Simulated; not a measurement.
## Geometry relaxation of C₂₀H (part 1 of 3)

System: C₂₀H (slab, 21 atoms in the cell).
Method: DFT PBE, scalar-relativistic, plane waves, PAW, PAW set soft_1, spin-polarised.

The structure derives from an entry of the Crystallography Open Database. The input holds or restrains some coordinates. Figures and captions count atoms from 1; the log counts them from 0 in places.

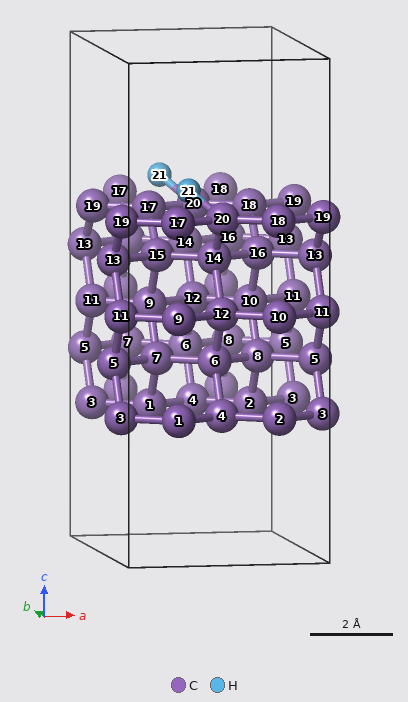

**Figure 1.** The starting structure (ball-and-stick view of the 1 × 2 repeat of the cell, with the vacuum cut short, seen slightly off an axis; atoms are numbered from 1 in the order of the input). An atom can appear more than once, as a periodic image.

The input:
```yaml
crystal:
  lattice:
    - [5.0509324483, 0.0, 0.0]
    - [0.0, 3.5715485855, 0.0]
    - [0.0, 0.0, 20.3790412154]
  atoms:
    - { symbol: C, position: [0.25, 0.0, 0.1962800878] }
    - { symbol: C, position: [0.75, 0.0, 0.1962800878] }
    - { symbol: C, position: [0.0, 0.25, 0.1962800878] }
    - { symbol: C, position: [0.5, 0.25, 0.1962800878] }
    - { symbol: C, position: [0.0, 0.5, 0.2582424294] }
    - { symbol: C, position: [0.5, 0.5, 0.2582424294] }
    - { symbol: C, position: [0.25, 0.75, 0.2582424294] }
    - { symbol: C, position: [0.75, 0.75, 0.2582424294] }
    - { symbol: C, position: [0.25, 0.0024640218, 0.3199149169] }
    - { symbol: C, position: [0.75, 0.0024640218, 0.3199149169] }
    - { symbol: C, position: [0.0, 0.2475359782, 0.3199149169] }
    - { symbol: C, position: [0.5, 0.2475359782, 0.3199149169] }
    - { symbol: C, position: [0.0, 0.5097084369, 0.3835991966] }
    - { symbol: C, position: [0.5, 0.5097084369, 0.3835991966] }
    - { symbol: C, position: [0.25, 0.7402915631, 0.3835991966] }
    - { symbol: C, position: [0.75, 0.7402915631, 0.3835991966] }
    - { symbol: C, position: [0.25, 0.0294931925, 0.4356947474] }
    - { symbol: C, position: [0.75, 0.0294931925, 0.4356947474] }
    - { symbol: C, position: [0.0, 0.2205068075, 0.4356947474] }
    - { symbol: C, position: [0.5, 0.2205068075, 0.4356947474] }
    - { symbol: H, position: [0.375, 0.5294931925, 0.4651367606], spin: 1.0 }
basis:
  ecutwfc: 420
kpoints:
  mp_grid: { grid: [5, 8, 1] }
hamiltonian:
  xc: pbe
  pseudopotentials: { kind: paw, paw: { folder: soft_1 } }
scf:
  occupations: { method: gaussian, width: 0.05 }
output:
  forces: true
  eigenvalues: true
  populations: true
  write_density: true
  write_potential: true
  elf: true
  volumetric_format: npy
magnetization:
  spin_polarized: true
relax:
  adjacent_minimum: "off"
  f_tol: 0.025
  max_steps: 16
  constraints:
    - { sites: [0, 1, 2, 3, 4, 5, 6, 7, 8, 9, 10, 11, 12, 13, 14, 15, 16, 17, 18, 19] }
    - { sites: [20], fix: xy }
efield:
  axis: 3
  dipole_correction: true
  ramp_width: 0.04
```

Hardware: 2 threads of Arm Neoverse V2, 24 GiB of memory available, shared host.

Launched with:
```bash
dft run input.yaml --threads 2 --pin off --max-ram 6144MiB --backend cpu --events-out ev --progress --plain --runs-dir out
```

What the program printed:
```
Engine: dft, aarch64-unknown-linux-gnu
Pseudopotentials: kind: paw
Pseudopotential: C, paw, valence charge 4, recommended cutoff 420 eV (normal), [file]
Pseudopotential: H, paw, valence charge 1, recommended cutoff 420 eV (normal), [file]
Functional definition: PBE
  parameter kappa = 0.804
  parameter beta = 0.06672455060314922
  exchange = pbe_x(kappa = kappa, mu = beta*pi^2/3)
  correlation = pbe_c(beta = beta)
Crystal: 21 atoms, lattice volume = 367.631 Å³
Basis set: ecut = 420 eV, 7175 PW (Γ), exchange–correlation on 72×48×288 points (8 copies of the dense FFT grid, shifted against one another)
Bands: 62, of which v1, the nominal top of the filled ones, is band 41 counted from 1 (40 counted from 0)
Symmetry: 1 space group operations
k-points: 21 of 40 (time reversal used)
Non-local potential: C, projectors of the file, l = 0: 2, l = 1: 2, l = 2: 1
Non-local potential: H, projectors of the file, l = 0: 2, l = 1: 1
PAW form: soft (Blöchl's): semilocal exchange-correlation on the pseudo side does not see the compensation charge
PAW one-centre angular grid: C, 110 points (default); XC on 64 Gauss nodes
PAW one-centre angular grid: H, 110 points (default); XC on 64 Gauss nodes
Initial density: superposition of atomic densities (neutral atoms: chi_scale 0, normalization atom)
Starting moments: Σ|m| = 1 μB on 1 of 21 sites
Initial wavefunctions: pseudopotential atomic-orbital guess
Functional: x = pbe(κ = 0.804, μ = 0.2195149727645171), c = pbe(β = 0.06672455060314922)
SCF iter   1: F=—  HF=-5023.617672 eV  |F-HF|=—  |Δ(HF+E_count)|=         —  Δρ=3.96e-2 (↑3.96e-2 ↓3.84e-2)  dr2=1.82e1  dr2_m=2.21e-1  M=0.290 μB ∫|m|=0.457 μB  β_m=0.30  ethr=3.10e-3  p=0.000 e·Å  D=4.65e-7 V/Å  ΔV_dip=-0.00 eV  dr2_dipole=7.67e-4  V_vac-E_F(+/−)=8.29/8.29 eV  ⟨swp⟩=8.7  Hψ=16314  notcnv=0  defer=362
efield: sawtooth ramp at fractional position 0.8107 (placed from the atoms, in the widest stretch of the axis that holds none; the zero of the levels goes with the place), width 0.0400; the density the first Hamiltonian is built on has a dipole p = 0.000 e·Å; the dipole correction subtracts the counter field D = 4.65e-7 V/Å, which shifts the + side's vacuum level by -0.00 eV against the − side's; the planar-averaged density in the ramp window peaks in size at 7.7e-7 e/Å³
preconditioner: auto → LDOS  [metal: Δε(μ)=0.011 eV  Ē_g=15.879 eV  σ=0.050 eV  W_gap=0.12  n_scr=48 (ndim 8)  ℏωp=17.4 eV  f_vac=0.584  D(μ)=6.34/eV (n_scr^D=30)]
spin=Collinear: LDOS preconditioning applied to the charge; magnetization (m = ρ↑ − ρ↓) channel mixes plain (no charge-response kernel on spin).
SCF iter   2: F=—  HF=-5020.070683 eV  |F-HF|=—  |Δ(HF+E_count)|=    3.55e0  Δρ=2.61e-2 (↑2.61e-2 ↓2.56e-2)  dr2=8.46e0  dr2_m=1.36e-1  M=0.231 μB ∫|m|=0.396 μB  β_m=0.30  ethr=3.10e-3  p=0.042 e·Å  D=2.06e-2 V/Å  ΔV_dip=-0.42 eV  dr2_dipole=1.27e-1  V_vac-E_F(+/−)=7.31/7.73 eV  ⟨swp⟩=3.2  Hψ=4910  notcnv=0  defer=685  κ⁻¹=1.0e0(r=1)
SCF iter   3: F=—  HF=-5017.766358 eV  |F-HF|=—  |Δ(HF+E_count)|=    2.30e0  Δρ=8.97e-3 (↑8.35e-3 ↓8.97e-3)  dr2=1.56e0  dr2_m=8.06e-2  M=0.184 μB ∫|m|=0.350 μB  β_m=0.30  ethr=3.10e-3  p=0.104 e·Å  D=5.10e-2 V/Å  ΔV_dip=-1.04 eV  dr2_dipole=2.92e-1  V_vac-E_F(+/−)=5.81/6.85 eV  ⟨swp⟩=3.5  Hψ=4123  notcnv=0  defer=685  κ⁻¹=1.9e-2(r=2)
SCF iter   4: F=—  HF=-5017.770385 eV  |F-HF|=—  |Δ(HF+E_count)|=   4.03e-3  Δρ=5.05e-3 (↑4.17e-3 ↓5.05e-3)  dr2=3.84e-1  dr2_m=5.31e-2  M=0.161 μB ∫|m|=0.303 μB  β_m=0.30  ethr=1.92e-3  p=0.114 e·Å  D=5.63e-2 V/Å  ΔV_dip=-1.15 eV  dr2_dipole=1.29e-1  V_vac-E_F(+/−)=5.26/6.41 eV  ⟨swp⟩=3.5  Hψ=4316  notcnv=0  defer=685  κ⁻¹=2.0e-3(r=3)
SCF iter   5: F=—  HF=-5017.825962 eV  |F-HF|=—  |Δ(HF+E_count)|=   5.56e-2  Δρ=4.09e-3 (↑3.32e-3 ↓4.09e-3)  dr2=2.52e-1  dr2_m=3.37e-2  M=0.150 μB ∫|m|=0.285 μB  β_m=0.30  ethr=4.74e-4  p=0.112 e·Å  D=5.50e-2 V/Å  ΔV_dip=-1.12 eV  dr2_dipole=8.79e-2  V_vac-E_F(+/−)=5.20/6.32 eV  ⟨swp⟩=2.5  Hψ=2580  notcnv=0  defer=685  κ⁻¹=1.9e-4(r=4)
SCF iter   6: F=—  HF=-5017.847368 eV  |F-HF|=—  |Δ(HF+E_count)|=   2.14e-2  Δρ=2.86e-3 (↑2.86e-3 ↓2.75e-3)  dr2=1.76e-2  dr2_m=2.28e-2  M=0.149 μB ∫|m|=0.278 μB  β_m=0.30  ethr=3.11e-4  p=0.097 e·Å  D=4.78e-2 V/Å  ΔV_dip=-0.97 eV  dr2_dipole=4.04e-3  V_vac-E_F(+/−)=5.08/6.06 eV  ⟨swp⟩=3.6  Hψ=3429  notcnv=0  defer=685  κ⁻¹=4.8e-5(r=5)
SCF iter   7: F=—  HF=-5017.868293 eV  |F-HF|=—  |Δ(HF+E_count)|=   2.09e-2  Δρ=2.29e-3 (↑2.08e-3 ↓2.29e-3)  dr2=1.85e-2  dr2_m=1.50e-2  M=0.150 μB ∫|m|=0.285 μB  β_m=0.30  ethr=2.17e-5  p=0.098 e·Å  D=4.81e-2 V/Å  ΔV_dip=-0.98 eV  dr2_dipole=7.12e-3  V_vac-E_F(+/−)=5.09/6.07 eV  ⟨swp⟩=2.6  Hψ=3772  notcnv=0  defer=685  κ⁻¹=4.5e-5(r=6)
SCF iter   8: F=—  HF=-5017.880178 eV  |F-HF|=—  |Δ(HF+E_count)|=   1.19e-2  Δρ=1.84e-3 (↑1.73e-3 ↓1.84e-3)  dr2=4.86e-3  dr2_m=1.04e-2  M=0.155 μB ∫|m|=0.305 μB  β_m=0.99  ethr=2.17e-5  p=0.094 e·Å  D=4.61e-2 V/Å  ΔV_dip=-0.94 eV  dr2_dipole=1.70e-3  V_vac-E_F(+/−)=5.11/6.04 eV  ⟨swp⟩=2.1  Hψ=2093  notcnv=0  defer=685
Mixer restart at iter 8: flushing history
spin-set hold released at iteration 8 (site moments contracting): the magnetisation degrees of freedom join the quasi-Newton model from the next iteration; the mixer history was flushed
SCF iter   9: F=—  HF=-5017.900939 eV  |F-HF|=—  |Δ(HF+E_count)|=   2.08e-2  Δρ=1.45e-3 (↑1.28e-3 ↓1.45e-3)  dr2=4.94e-3  dr2_m=5.99e-3  M=0.193 μB ∫|m|=0.419 μB  β_m=0.49  ethr=6.00e-6  p=0.093 e·Å  D=4.59e-2 V/Å  ΔV_dip=-0.94 eV  dr2_dipole=1.84e-3  V_vac-E_F(+/−)=5.11/6.05 eV  ⟨swp⟩=3.1  Hψ=4850  notcnv=0  defer=685
density mixer auto → msr1: a metal under ldos (density of states about μ 0.88 of a free-electron gas's, 48 screened modes)
SCF iter  10: F=—  HF=-5017.909272 eV  |F-HF|=—  |Δ(HF+E_count)|=   8.33e-3  Δρ=1.82e-3 (↑1.72e-3 ↓1.82e-3)  dr2=3.42e-3  dr2_m=1.04e-2  M=0.245 μB ∫|m|=0.560 μB  β_m=0.74  ethr=6.00e-6  p=0.092 e·Å  D=4.55e-2 V/Å  ΔV_dip=-0.93 eV  dr2_dipole=1.22e-3  V_vac-E_F(+/−)=5.12/6.05 eV  ⟨swp⟩=2.2  Hψ=3049  notcnv=0  defer=685
SCF iter  11: F=-5017.983387 eV  HF=-5017.957967 eV  |F-HF|=2.54e-2  |Δ(HF+E_count)|=   4.87e-2  Δρ=2.98e-3 (↑2.91e-3 ↓2.98e-3)  dr2=6.25e-3  dr2_m=2.90e-2  M=0.387 μB ∫|m|=1.088 μB  β_m=0.39  ethr=4.22e-6  p=0.090 e·Å  D=4.45e-2 V/Å  ΔV_dip=-0.91 eV  dr2_dipole=2.17e-3  V_vac-E_F(+/−)=5.12/6.03 eV  ⟨swp⟩=3.6  Hψ=5171  notcnv=0  defer=685  recentre
SCF iter  12: F=-5017.984759 eV  HF=-5017.958483 eV  |F-HF|=2.63e-2  |Δ(HF+E_count)|=   5.16e-4  Δρ=2.98e-3 (↑2.93e-3 ↓2.98e-3)  dr2=5.72e-3  dr2_m=2.92e-2  M=0.388 μB ∫|m|=1.098 μB  β_m=0.29  ethr=4.22e-6  p=0.091 e·Å  D=4.45e-2 V/Å  ΔV_dip=-0.91 eV  dr2_dipole=2.18e-3  V_vac-E_F(+/−)=5.12/6.03 eV  ⟨swp⟩=1.1  Hψ=2211  notcnv=0  defer=685
SCF iter  13: F=-5018.046519 eV  HF=-5018.019706 eV  |F-HF|=2.68e-2  |Δ(HF+E_count)|=   6.12e-2  Δρ=3.48e-3 (↑3.09e-3 ↓3.48e-3)  dr2=1.17e-2  dr2_m=3.60e-2  M=0.403 μB ∫|m|=1.528 μB  β_m=0.97  ethr=4.22e-6  p=0.089 e·Å  D=4.37e-2 V/Å  ΔV_dip=-0.89 eV  dr2_dipole=4.39e-3  V_vac-E_F(+/−)=5.11/6.00 eV  ⟨swp⟩=3.2  Hψ=4689  notcnv=0  defer=685
SCF iter  14: F=-5017.967731 eV  HF=-5017.941044 eV  |F-HF|=2.67e-2  |Δ(HF+E_count)|=   7.87e-2  Δρ=3.30e-3 (↑3.30e-3 ↓2.38e-3)  dr2=5.34e-3  dr2_m=2.69e-2  M=0.247 μB ∫|m|=0.979 μB  β_m=0.97  ethr=4.22e-6  p=0.089 e·Å  D=4.36e-2 V/Å  ΔV_dip=-0.89 eV  dr2_dipole=3.61e-5  V_vac-E_F(+/−)=5.14/6.02 eV  ⟨swp⟩=3.5  Hψ=5291  notcnv=0  defer=686  recentre
SCF iter  15: F=-5017.964917 eV  HF=-5017.940899 eV  |F-HF|=2.40e-2  |Δ(HF+E_count)|=   1.45e-4  Δρ=3.02e-3 (↑3.02e-3 ↓2.33e-3)  dr2=4.46e-3  dr2_m=2.37e-2  M=0.028 μB ∫|m|=1.011 μB  β_m=0.26  ethr=4.22e-6  p=0.087 e·Å  D=4.30e-2 V/Å  ΔV_dip=-0.88 eV  dr2_dipole=7.30e-5  V_vac-E_F(+/−)=5.13/6.00 eV  ⟨swp⟩=3.0  Hψ=4312  notcnv=0  defer=690  recentre
SCF iter  16: F=-5018.085869 eV  HF=-5018.042541 eV  |F-HF|=4.33e-2  |Δ(HF+E_count)|=   1.02e-1  Δρ=3.84e-3 (↑3.84e-3 ↓3.38e-3)  dr2=6.91e-3  dr2_m=4.34e-2  M=0.211 μB ∫|m|=1.704 μB  β_m=0.98  ethr=4.22e-6  p=0.085 e·Å  D=4.19e-2 V/Å  ΔV_dip=-0.85 eV  dr2_dipole=1.53e-3  V_vac-E_F(+/−)=5.12/5.98 eV  ⟨swp⟩=3.4  Hψ=5228  notcnv=0  defer=690
SCF iter  17: F=-5018.155395 eV  HF=-5018.181715 eV  |F-HF|=2.63e-2  |Δ(HF+E_count)|=   1.39e-1  Δρ=3.12e-3 (↑3.11e-3 ↓3.12e-3)  dr2=4.68e-2  dr2_m=3.06e-2  M=0.139 μB ∫|m|=2.567 μB  β_m=0.99  ethr=4.22e-6  p=0.076 e·Å  D=3.73e-2 V/Å  ΔV_dip=-0.76 eV  dr2_dipole=1.74e-2  V_vac-E_F(+/−)=5.09/5.85 eV  ⟨swp⟩=4.3  Hψ=6697  notcnv=0  defer=701
SCF iter  18: F=-5018.180221 eV  HF=-5018.162954 eV  |F-HF|=1.73e-2  |Δ(HF+E_count)|=   1.88e-2  Δρ=3.92e-3 (↑3.49e-3 ↓3.92e-3)  dr2=3.22e-2  dr2_m=4.40e-2  M=0.111 μB ∫|m|=2.846 μB  β_m=0.62  ethr=4.22e-6  p=0.060 e·Å  D=2.95e-2 V/Å  ΔV_dip=-0.60 eV  dr2_dipole=1.01e-2  V_vac-E_F(+/−)=5.10/5.70 eV  ⟨swp⟩=3.2  Hψ=5961  notcnv=0  defer=701
SCF iter  19: F=-5018.153778 eV  HF=-5018.129988 eV  |F-HF|=2.38e-2  |Δ(HF+E_count)|=   3.30e-2  Δρ=3.81e-3 (↑2.19e-3 ↓3.81e-3)  dr2=1.64e-2  dr2_m=2.96e-2  M=0.281 μB ∫|m|=2.165 μB  β_m=0.93  ethr=4.22e-6  p=0.068 e·Å  D=3.36e-2 V/Å  ΔV_dip=-0.69 eV  dr2_dipole=2.85e-4  V_vac-E_F(+/−)=5.13/5.82 eV  ⟨swp⟩=4.7  Hψ=6809  notcnv=0  defer=701  recentre
SCF iter  20: F=-5018.190053 eV  HF=-5018.215061 eV  |F-HF|=2.50e-2  |Δ(HF+E_count)|=   8.51e-2  Δρ=2.45e-3 (↑1.25e-3 ↓2.45e-3)  dr2=3.34e-2  dr2_m=9.43e-3  M=0.209 μB ∫|m|=3.185 μB  β_m=0.79  ethr=4.22e-6  p=0.044 e·Å  D=2.14e-2 V/Å  ΔV_dip=-0.44 eV  dr2_dipole=7.85e-3  V_vac-E_F(+/−)=5.08/5.52 eV  ⟨swp⟩=4.2  Hψ=7771  notcnv=0  defer=700
SCF iter  21: F=-5018.230507 eV  HF=-5018.231471 eV  |F-HF|=9.63e-4  |Δ(HF+E_count)|=   1.64e-2  Δρ=7.53e-4 (↑7.53e-4 ↓4.68e-4)  dr2=2.58e-3  dr2_m=9.37e-4  M=0.217 μB ∫|m|=2.893 μB  β_m=0.76  ethr=4.22e-6  p=0.044 e·Å  D=2.15e-2 V/Å  ΔV_dip=-0.44 eV  dr2_dipole=1.81e-4  V_vac-E_F(+/−)=5.11/5.55 eV  ⟨swp⟩=3.2  Hψ=6054  notcnv=0  defer=697
SCF iter  22: F=-5018.232893 eV  HF=-5018.232653 eV  |F-HF|=2.40e-4  |Δ(HF+E_count)|=   1.18e-3  Δρ=3.61e-4 (↑3.19e-4 ↓3.61e-4)  dr2=2.28e-4  dr2_m=3.61e-4  M=0.193 μB ∫|m|=2.921 μB  β_m=0.88  ethr=3.19e-6  p=0.042 e·Å  D=2.08e-2 V/Å  ΔV_dip=-0.42 eV  dr2_dipole=4.10e-5  V_vac-E_F(+/−)=5.11/5.54 eV  ⟨swp⟩=2.0  Hψ=3700  notcnv=0  defer=697
SCF iter  23: F=-5018.233534 eV  HF=-5018.233608 eV  |F-HF|=7.39e-5  |Δ(HF+E_count)|=   9.56e-4  Δρ=1.69e-4 (↑1.51e-4 ↓1.69e-4)  dr2=1.84e-4  dr2_m=5.86e-5  M=0.162 μB ∫|m|=2.957 μB  β_m=0.92  ethr=2.82e-7  p=0.039 e·Å  D=1.93e-2 V/Å  ΔV_dip=-0.39 eV  dr2_dipole=6.92e-6  V_vac-E_F(+/−)=5.12/5.51 eV  ⟨swp⟩=3.1  Hψ=5248  notcnv=0  defer=697
SCF iter  24: F=-5018.233674 eV  HF=-5018.233708 eV  |F-HF|=3.36e-5  |Δ(HF+E_count)|=   9.92e-5  Δρ=9.68e-5 (↑7.75e-5 ↓9.68e-5)  dr2=7.07e-5  dr2_m=1.67e-5  M=0.151 μB ∫|m|=2.964 μB  β_m=0.96  ethr=2.28e-7  p=0.039 e·Å  D=1.92e-2 V/Å  ΔV_dip=-0.39 eV  dr2_dipole=4.03e-6  V_vac-E_F(+/−)=5.12/5.51 eV  ⟨swp⟩=2.1  Hψ=3510  notcnv=0  defer=697
SCF iter  25: F=-5018.233720 eV  HF=-5018.233715 eV  |F-HF|=4.48e-6  |Δ(HF+E_count)|=   7.55e-6  Δρ=6.72e-5 (↑6.72e-5 ↓6.27e-5)  dr2=1.67e-5  dr2_m=1.17e-5  M=0.148 μB ∫|m|=2.956 μB  β_m=0.92  ethr=8.73e-8  p=0.040 e·Å  D=1.95e-2 V/Å  ΔV_dip=-0.40 eV  dr2_dipole=2.77e-9  V_vac-E_F(+/−)=5.12/5.52 eV  ⟨swp⟩=2.7  Hψ=3646  notcnv=0  defer=697
SCF iter  26: F=-5018.233744 eV  HF=-5018.233745 eV  |F-HF|=1.27e-6  |Δ(HF+E_count)|=   3.00e-5  Δρ=2.82e-5 (↑2.65e-5 ↓2.82e-5)  dr2=5.86e-6  dr2_m=1.64e-6  M=0.145 μB ∫|m|=2.966 μB  β_m=0.93  ethr=1.93e-8  p=0.039 e·Å  D=1.93e-2 V/Å  ΔV_dip=-0.39 eV  dr2_dipole=1.11e-7  V_vac-E_F(+/−)=5.12/5.52 eV  ⟨swp⟩=42.5  Hψ=43745  notcnv=0
SCF iter  27: F=-5018.233749 eV  HF=-5018.233749 eV  |F-HF|=2.99e-7  |Δ(HF+E_count)|=   3.70e-6  Δρ=1.70e-5 (↑1.60e-5 ↓1.70e-5)  dr2=1.20e-6  dr2_m=7.30e-7  M=0.145 μB ∫|m|=2.968 μB  β_m=0.97  ethr=7.23e-9  p=0.039 e·Å  D=1.93e-2 V/Å  ΔV_dip=-0.39 eV  dr2_dipole=3.69e-9  V_vac-E_F(+/−)=5.12/5.52 eV  ⟨swp⟩=20.9  Hψ=26167  notcnv=0
SCF iter  28: F=-5018.233751 eV  HF=-5018.233751 eV  |F-HF|=4.50e-8  |Δ(HF+E_count)|=   2.06e-6  Δρ=1.08e-5 (↑9.42e-6 ↓1.08e-5)  dr2=5.28e-7  dr2_m=2.79e-7  M=0.146 μB ∫|m|=2.970 μB  ethr=1.49e-9  p=0.039 e·Å  D=1.93e-2 V/Å  ΔV_dip=-0.39 eV  dr2_dipole=8.82e-10  V_vac-E_F(+/−)=5.12/5.52 eV  ⟨swp⟩=19.0  Hψ=24621  notcnv=0
at 4 of the mixer's solves, the last at iteration 16, it left a direction of its history that read negative out of its fit and stepped the other way along it
SCF 1 converged in 28 iterations: F = -5018.233751 eV  dr2 = 5.28e-7
  greatest PAW one-centre occupation: 0.673 electrons in one spin orbital (limit 2), on the C atom at site 2 (counted from 0), in its partial waves of l = 0
relax step   1: F+E_penalty+E_count = -5018.23375082 eV  Δ(F+E_penalty+E_count) = +0.000e0 eV  max|allowed force component| = 1.548e0 eV/Å  Δτ_max = 0.0000 Å  (28 SCF iters, dr2 threshold 1.56e-5 eV, accepted)
Initial density: handed on by an earlier stage of this run
Starting moments: Σ|m| = 1 μB on 1 of 21 sites; this step starts from the density that it was given
Initial wavefunctions: those handed on with the density
iter 1 solved again at ethr=1.50e-5 eV; its pass at ethr=3.10e-3 eV (dr2=1.21e-2 eV) is discarded
```
